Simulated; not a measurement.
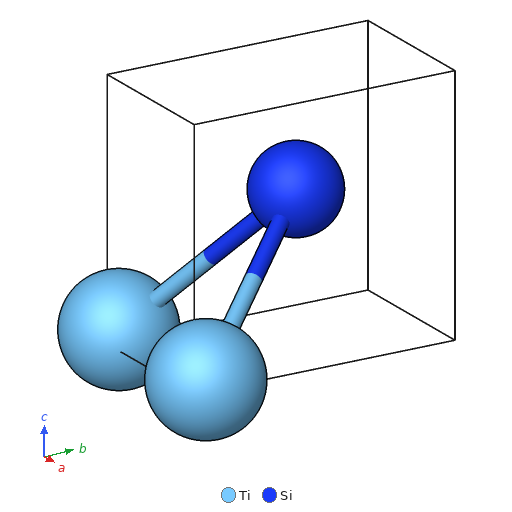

System: TiSi, space group Amm2 (No. 38). The picture shows the cell.

Structure:
```xyz
2
Lattice="3.7989 0.0000 0.0000 0.0000 1.8067 2.1395 0.0000 -1.8067 2.1395" Properties=species:S:1:pos:R:3 pbc="T T T"
Ti    0.0000    0.0000    0.1919
Si    1.8995    0.0000    2.3819
```

Computed with an electronic-structure code: all atoms of one element of a crystal moved along a line, all else fixed, by plane-wave density functional theory with PAW datasets, free energies less that of the undisturbed cell, pressure positive in compression; scalar-relativistic. Level: r2SCAN, no spin polarisation.

wave cutoff 500 eV; k mesh 12×18×18; occupations Gaussian; smearing width 0.15 eV; k shift (0, 0, 0) (mesh steps); start as given; moved element Ti; direction (−0.6552, 0, 0.7554) (Cartesian unit vector).

What does the calculation give for the energy change, force along the direction (sum over moved atoms) and pressure against displacement? The displacement takes the values −0.300, −0.225, −0.150, 0.000, 0.075, 0.225, 0.300 Å.

The energy rises on both sides of the starting structure, which is therefore the lowest of these points. The energy change is 0.2192 eV/cell at displacement −0.300 Å and 0.1833 eV/cell at 0.300 Å; the lowest computed point is at displacement 0.000 Å (0.0000 eV/cell), and no other minimum shows. The force along the direction (sum over moved atoms) falls from 1.57 eV/Å at displacement −0.300 Å to −1.35 eV/Å at 0.300 Å, and changes sign near 0.01 Å. The pressure goes from 2.480 GPa at displacement −0.300 Å to 1.478 GPa at 0.300 Å, not monotonically, with a low of −1.942 GPa at 0.000 Å, and changes sign near −0.19 Å and 0.23 Å. The harmonic force constant k (E = k x²/2 near the start) is 4.08 eV/Å².

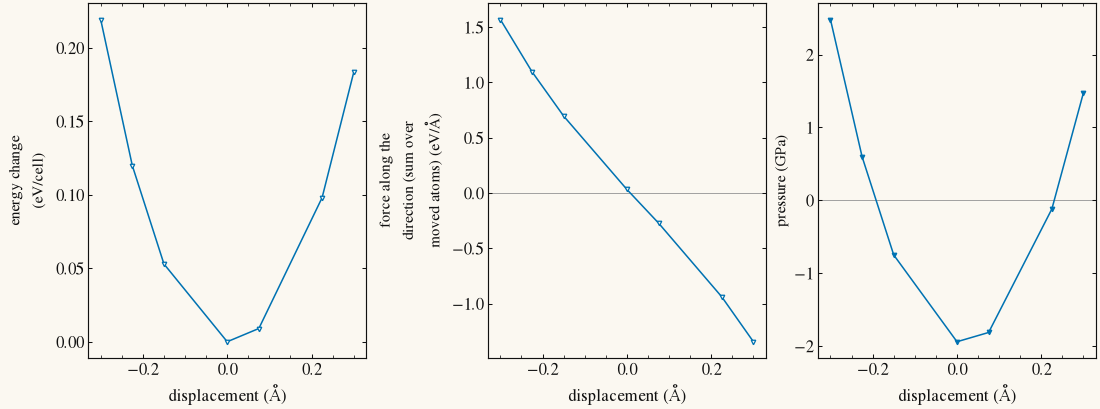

Note: reference crystal is not relaxed.

Time and hardware: 6 of the runs behind this (r2SCAN single point; inputs of 2 atoms) needed 2.5 to 2.8 min of wall time each (median 2.7 min), on one thread of Intel Xeon at 2.5 GHz (Skylake/Cascade Lake). Launch command: `dft run input.yaml --threads 1 --pin off --max-ram 2560MiB --backend cpu --events-out ev --progress --plain --runs-dir out`. The hosts were shared, and the program was a development build.
